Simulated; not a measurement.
Input of the run:

```yaml
crystal:
  lattice:
    - [3.249308, 0.0, 0.0]
    - [-1.624654, 2.8139832727, 0.0]
    - [0.0, 0.0, 5.205709]
  atoms:
    - { symbol: Zn, position: [0.6666666667, 0.3333333333, 0.0] }
    - { symbol: Zn, position: [0.3333333333, 0.6666666667, 0.5] }
    - { symbol: O, position: [0.3333333333, 0.6666666667, 0.87901] }
    - { symbol: O, position: [0.6666666667, 0.3333333333, 0.37901] }
kpoints:
  mp_grid: { grid: [9, 9, 5] }
  band_path:
    path:
      - [0.0, 0.0, 0.0]
      - [0.5, 0.0, 0.0]
      - [0.3333333333, 0.3333333333, 0.0]
      - [0.0, 0.0, 0.0]
      - [0.0, 0.0, 0.5]
      - [0.5, 0.0, 0.5]
      - [0.3333333333, 0.3333333333, 0.5]
      - [0.0, 0.0, 0.5]
    npoints: 10
scf:
  occupations: { method: fermi_dirac, width: 0.05 }
hamiltonian:
  xc: r2scan
  pseudopotentials: { kind: all_electron, lapw: { basis_error: 0.002 } }
output:
  forces: true
  stress: true
  eigenvalues: true
```

System: wurtzite ZnO, space group P6_3mc (No. 186), 4 atoms in the cell.

Method: r2SCAN, all-electron LAPW, no spin polarisation, no spin-orbit coupling, 9×9×5 k mesh.

What will the band structure look like? The path is Γ–M–K–Γ–A–L–H–A.

A semiconductor. The gap along this path is 1.26 eV and direct: both edges lie at Γ. Two bands meet at the valence-band top at Γ: it is doubly degenerate (spin aside). The next level lies only 0.07 eV lower. The direct gaps are 4.36 eV at A and 1.26 eV at Γ.

LDA, GGA and most meta-GGA functionals understate gaps.

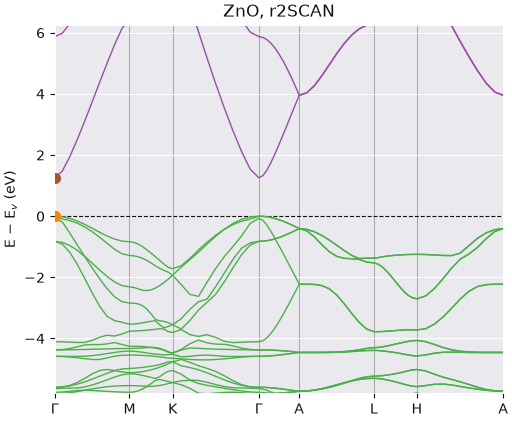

Band structure. Energies are counted from the top of the valence band. The path runs straight from each named point to the next.

A run of the r2SCAN band structure behind this (4 atoms in its input) took 34 s of wall time on 2 threads of Arm Neoverse V2, with a peak memory of 0.44 GiB. Command: `dft run input.yaml --threads 2 --pin off --max-ram 6144MiB --backend cpu --events-out ev --progress --plain --runs-dir out`. The host was shared with other jobs. The program was a development build.
